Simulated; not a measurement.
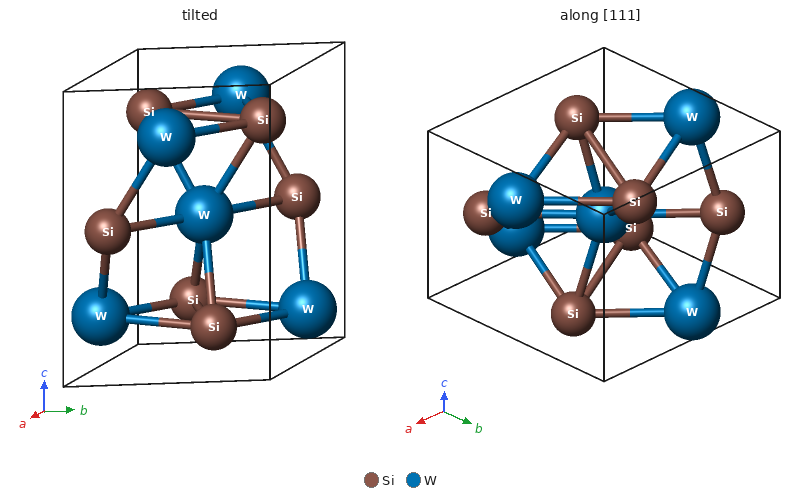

The image is a ball-and-stick drawing of a crystal, viewed slightly off an axis and along [111]. The lines enclose the conventional unit cell; boundary atoms appear with their images.

The solid is Si₂W. Its lattice is primitive hexagonal, its space group P3_221 (No. 154). The cell has 9 atoms, namely 6 Si, 3 W. The numbers of neighbours within bonding distance are Si 10 and W 10. Some metal-metal contacts may not be counted.

The initial geometry was a structure listed in the Materials Project. The cell was then strained or its atoms displaced on purpose. A calculation with the program used it as input.

Time and hardware: the PBEsol single point behind this took 6 s of wall time on 2 threads of AMD EPYC 9R45 (Zen 5). Shared host; development build.
